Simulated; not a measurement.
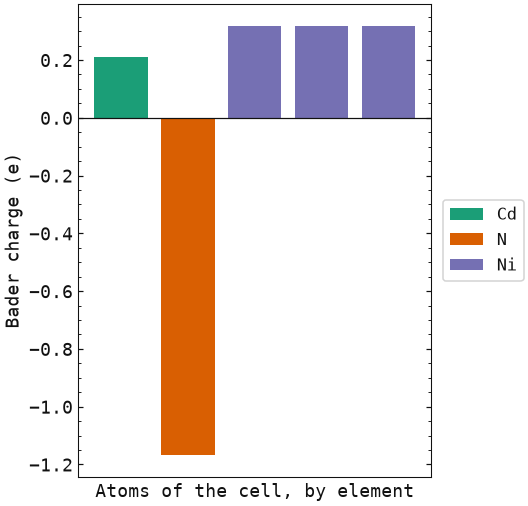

The picture comes from a calculation with the program.

Bader charges of the atoms (positive: electrons lost).

This input was run:

```
crystal:
  lattice:
    - [3.851428, 0.0, 0.0]
    - [0.0, 3.851428, 0.0]
    - [0.0, 0.0, 3.851428]
  atoms:
    - { symbol: Cd, position: [0.0, 0.0, 0.0] }
    - { symbol: Ni, position: [0.0, 0.5, 0.5] }
    - { symbol: Ni, position: [0.5, 0.0, 0.5] }
    - { symbol: Ni, position: [0.5, 0.5, 0.0] }
    - { symbol: "N", position: [0.5, 0.5, 0.5] }
  symmetry: { tolerance: 0.0003 }
kpoints:
  mp_grid: { grid: [9, 9, 9], shift: [0, 0, 0] }
  band_path:
    path:
      - [0.0, 0.0, 0.0]
      - [0.0, 0.5, 0.0]
      - [0.5, 0.5, 0.0]
      - [0.0, 0.0, 0.0]
      - [0.5, 0.5, 0.5]
      - [0.0, 0.5, 0.0]
      - [0.5, 0.5, 0.5]
      - [0.5, 0.5, 0.0]
    npoints: 8
magnetization:
  spin_polarized: false
scf:
  occupations: { method: fermi_dirac, width: 0.0519 }
  lower_state_search: "off"
  max_iter: 200
hamiltonian:
  pseudopotentials: { kind: paw }
  xc: pbesol
basis:
  ecutwfc: 420
  fft_grid_basis: typed
output:
  forces: true
  stress: true
  eigenvalues: true
  bader: true
  populations: true
  elf: true
  write_potential: true
  volumetric_format: npy
  dos:
    e_range: [-12, 8]
    de: 0.05
    projected: { site_lists: { Cd: [Cd], "N": ["N"], Ni: [Ni] } }
checkpoint:
  read: saved_state
```

Which way does charge flow, and how much?

The Bader charges are Ni +0.32 e, Cd +0.21 e and N −1.17 e. Summed over the cell, Ni gives up most (1.0 e) and N takes most (1.2 e).

The cell is at −8 GPa in this functional.

Timing: the run behind this (5 atoms in its input) took 47 s of wall time on one thread (processor not recorded). The program was a development build.
